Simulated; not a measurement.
## What a change does: single-point calculation on HfO2

System: HfO2 (P4₂/nmc, 6 atoms in the cell).
Method of the first run: DFT PBE, scalar-relativistic, plane waves, PAW, no spin polarisation.

The structure derives from a Materials Project entry. Text and figures count atoms from 1; the logs count them from 0 in places.

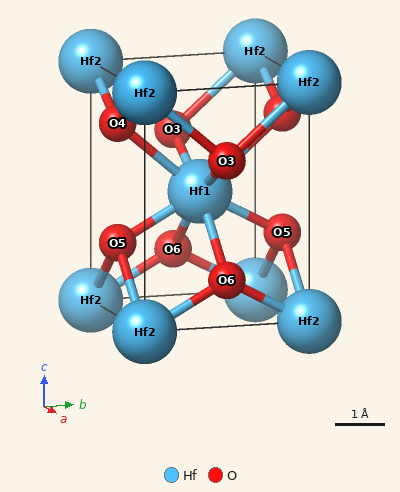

The input geometry (ball-and-stick view of the cell of the calculation, seen slightly off an axis; atoms are numbered from 1 in the order of the input).

Input, the first run:
```yaml
crystal:
  lattice:
    - [3.604304784, 0.0, 0.0]
    - [0.0, 3.604304784, 0.0]
    - [0.0, 0.0, 5.0665684908]
  atoms:
    - { symbol: Hf, position: [0.5, 0.5, 0.5] }
    - { symbol: Hf, position: [0.0, 0.0, 0.0] }
    - { symbol: O, position: [0.0, 0.5, 0.6932520948] }
    - { symbol: O, position: [0.5, 0.0, 0.8067479052] }
    - { symbol: O, position: [0.5, 0.0, 0.3067479052] }
    - { symbol: O, position: [0.0, 0.5, 0.1932520948] }
basis:
  ecutwfc: 420
kpoints:
  mp_grid: { grid: [6, 6, 4] }
hamiltonian:
  xc: pbe
scf:
  occupations: { method: gaussian, width: 0.05 }
output:
  forces: true
  stress: true
  eigenvalues: true
```

Launched with:
```bash
dft run input.yaml --threads 1 --pin off --max-ram 2560MiB --backend cpu --events-out ev --progress --plain --runs-dir out
```

Hardware: 1 thread of Arm Neoverse V2, 24 GiB of memory available, shared host.

Output, shortened to warnings, some set-up lines, iterations and results (the first run):
```
Basis set: ecut = 420 eV, 1273 PW (Γ), exchange–correlation on 50×50×72 points (8 copies of the dense FFT grid, shifted against one another)
Symmetry: 16 space group operations
k-points: 30 of 144
Initial density: superposition of atomic densities (neutral atoms: chi_scale 0, normalization atom), corrected by the library's trained network
[...]
SCF iter   1: F=—  HF=-33722.908830 eV  |F-HF|=—  |Δ(HF+E_count)|=         —  Δρ=3.22e-3  dr2=1.67e-3  ethr=1.77e-3  ⟨swp⟩=5.8  Hψ=4459  notcnv=0
SCF iter   2: F=—  HF=-33722.910065 eV  |F-HF|=—  |Δ(HF+E_count)|=   1.23e-3  Δρ=1.74e-3  dr2=6.12e-4  ethr=2.19e-6  ⟨swp⟩=2.4  Hψ=2709  notcnv=0
SCF iter   3: F=—  HF=-33722.910554 eV  |F-HF|=—  |Δ(HF+E_count)|=   4.89e-4  Δρ=4.86e-4  dr2=1.27e-4  ethr=8.05e-7  ⟨swp⟩=2.0  Hψ=2183  notcnv=0
SCF iter   4: F=—  HF=-33722.910533 eV  |F-HF|=—  |Δ(HF+E_count)|=   2.04e-5  Δρ=1.51e-4  dr2=1.50e-5  ethr=1.68e-7  ⟨swp⟩=2.0  Hψ=2177  notcnv=0
SCF iter   5: F=—  HF=-33722.910422 eV  |F-HF|=—  |Δ(HF+E_count)|=   1.12e-4  Δρ=7.63e-5  dr2=3.99e-6  ethr=1.97e-8  ⟨swp⟩=2.1  Hψ=2172  notcnv=0
SCF iter   6: F=—  HF=-33722.910424 eV  |F-HF|=—  |Δ(HF+E_count)|=   2.52e-6  Δρ=2.73e-5  dr2=6.68e-7  ethr=5.24e-9  ⟨swp⟩=2.0  Hψ=2120  notcnv=0
SCF iter   7: F=-33722.910425 eV  HF=-33722.910425 eV  |F-HF|=9.99e-8  |Δ(HF+E_count)|=   6.40e-7  Δρ=1.42e-5  dr2=7.80e-8  ethr=1.32e-10  ⟨swp⟩=6.3  Hψ=6280  notcnv=0
SCF 1 converged in 7 iterations: F = -33722.910425 eV  dr2 = 7.80e-8
SCF converged after 7 iterations
Free energy (F): -33722.910425 eV
Harris-Foulkes:  -33722.910425 eV  (|F-HF|=9.99e-8)
Internal energy: -33722.910425 eV  (E = F + TS)
E sigma→0 (E₀):  -33722.910425 eV
Fermi energy:    17.509266 eV
--- Per-component energies (eV) ---
  E_band       = 91.825429
  E_kinetic    = 1548.410895
  E_local      = -11616.042350  (includes V_loc(G=0)·N_el)
  E_nonlocal   = -2293.382539
  E_hartree    = 5328.864437
  E_xc         = -896.796995
  E_vxc        = -911.290478  (∫ρ·V_xc dr)
  E_paw        = -14487.387447  (= ΣΔE_a)
  E_vpaw       = 2706.410318  (= ΣTr[D̂ρ^β])
  E_aug_tail   = 0.010042  (compensation charges beyond the density's cutoff)
  E_ewald      = -11306.586467
  E_smearing   = -0.000000  (= −TS)
  E_closure    = -0.000000  (closes the sum)
  Σ components = -33722.910425   (vs F -33722.910425, Δ=0.00e0)
--- Forces (eV/Å), atoms counted from 1 ---
  atom   1  Hf     0.00000000     0.00000000     0.00000000
  atom   2  Hf     0.00000000     0.00000000     0.00000000
  atom   3  O      0.00000000     0.00000000     0.32146985
  atom   4  O      0.00000000     0.00000000    -0.32146985
  atom   5  O      0.00000000     0.00000000    -0.32146985
  atom   6  O      0.00000000     0.00000000     0.32146985
  max |Σ_I F_I| component: 0.00e0 eV/Å
--- Stress (GPa, compression-positive) ---
        4.950240       0.000000       0.000000
        0.000000       4.950240       0.000000
        0.000000       0.000000      16.726854
  P = ⅓ Tr σ = 8.8758 GPa (88.758 kbar)
```

For the second run the input was changed thus:
```diff
-  mp_grid: { grid: [6, 6, 4] }
+  mp_grid: { grid: [3, 3, 2] }
+  dispersion: d4
```

How does the second run compare with the first run?

The total energies belong to different models, so their difference says nothing on which is more stable or more accurate. The pressure goes from 8.88 to 5.78 GPa. The largest force goes from 0.321 to 0.301 eV/Å. The number of SCF iterations is the same. The irreducible k-points go from 30 to 6.

Output, shortened to warnings, some set-up lines, iterations and results (the second run):
```
Basis set: ecut = 420 eV, 1273 PW (Γ), exchange–correlation on 50×50×72 points (8 copies of the dense FFT grid, shifted against one another)
Symmetry: 16 space group operations
k-points: 6 of 18
Initial density: superposition of atomic densities (neutral atoms: chi_scale 0, normalization atom), corrected by the library's trained network
[...]
SCF iter   1: F=—  HF=-33724.028336 eV  |F-HF|=—  |Δ(HF+E_count)|=         —  Δρ=3.44e-3  dr2=2.54e-3  ethr=1.77e-3  ⟨swp⟩=6.2  Hψ=886  notcnv=0
SCF iter   2: F=—  HF=-33724.029404 eV  |F-HF|=—  |Δ(HF+E_count)|=   1.07e-3  Δρ=1.77e-3  dr2=6.79e-4  ethr=3.34e-6  ⟨swp⟩=2.2  Hψ=517  notcnv=0
SCF iter   3: F=—  HF=-33724.029819 eV  |F-HF|=—  |Δ(HF+E_count)|=   4.15e-4  Δρ=6.00e-4  dr2=1.71e-4  ethr=8.93e-7  ⟨swp⟩=2.0  Hψ=435  notcnv=0
SCF iter   4: F=—  HF=-33724.029864 eV  |F-HF|=—  |Δ(HF+E_count)|=   4.43e-5  Δρ=1.64e-4  dr2=2.06e-5  ethr=2.25e-7  ⟨swp⟩=2.0  Hψ=437  notcnv=0
SCF iter   5: F=—  HF=-33724.029754 eV  |F-HF|=—  |Δ(HF+E_count)|=   1.09e-4  Δρ=9.17e-5  dr2=5.65e-6  ethr=2.71e-8  ⟨swp⟩=2.0  Hψ=458  notcnv=0
SCF iter   6: F=—  HF=-33724.029758 eV  |F-HF|=—  |Δ(HF+E_count)|=   4.02e-6  Δρ=2.74e-5  dr2=5.20e-7  ethr=7.43e-9  ⟨swp⟩=2.2  Hψ=447  notcnv=0
SCF iter   7: F=-33724.029759 eV  HF=-33724.029759 eV  |F-HF|=6.04e-8  |Δ(HF+E_count)|=   8.14e-7  Δρ=9.26e-6  dr2=2.60e-8  ethr=1.32e-10  ⟨swp⟩=7.2  Hψ=1239  notcnv=0
SCF 1 converged in 7 iterations: F = -33724.029759 eV  dr2 = 2.60e-8
SCF converged after 7 iterations
Free energy (F): -33724.029759 eV
Harris-Foulkes:  -33724.029759 eV  (|F-HF|=6.04e-8)
Internal energy: -33724.029759 eV  (E = F + TS)
E sigma→0 (E₀):  -33724.029759 eV
Fermi energy:    17.503967 eV
--- Per-component energies (eV) ---
  E_band       = 92.015653
  E_kinetic    = 1548.541955
  E_local      = -11616.254038  (includes V_loc(G=0)·N_el)
  E_nonlocal   = -2293.337571
  E_hartree    = 5328.966988
  E_xc         = -896.776017
  E_vxc        = -911.262648  (∫ρ·V_xc dr)
  E_paw        = -14487.426406  (= ΣΔE_a)
  E_vpaw       = 2706.385714  (= ΣTr[D̂ρ^β])
  E_aug_tail   = 0.010050  (compensation charges beyond the density's cutoff)
  E_ewald      = -11306.586467
  E_disp       = -1.168251  (pairwise vdW)
  E_smearing   = -0.000000  (= −TS)
  E_closure    = -0.000000  (closes the sum)
  Σ components = -33724.029759   (vs F -33724.029759, Δ=0.00e0)
--- Forces (eV/Å), atoms counted from 1 ---
  atom   1  Hf     0.00000000     0.00000000    -0.00000000
  atom   2  Hf     0.00000000     0.00000000     0.00000000
  atom   3  O      0.00000000     0.00000000     0.30056434
  atom   4  O      0.00000000     0.00000000    -0.30056434
  atom   5  O      0.00000000     0.00000000    -0.30056434
  atom   6  O      0.00000000     0.00000000     0.30056434
  max |Σ_I F_I| component: 5.55e-17 eV/Å
--- Stress (GPa, compression-positive) ---
        1.626727       0.000000       0.000000
        0.000000       1.626727       0.000000
        0.000000       0.000000      14.074416
  P = ⅓ Tr σ = 5.7760 GPa (57.760 kbar)
```

The two runs side by side:

| quantity | the first run | the second run |
| --- | --- | --- |
| outcome | converged | converged |
| free energy per atom (eV) | −5620.4851 | −5620.6716 |
| gap on the mesh (eV) | 4.37 | 4.37 |
| pressure (GPa) | 8.88 | 5.78 |
| largest force (eV/Å) | 0.321 | 0.301 |
| SCF iterations | 7 | 7 |
| irreducible k-points | 30 | 6 |
| plane waves at Γ | 1273 | 1273 |
| wall time (shared host) | 4.4 s | 1.6 s |

For both runs: Spin–orbit coupling is left out, which matters for Hf. For the second run: These settings are looser than, or depart from, a standard set-up, so the numbers are not reference values for this system.
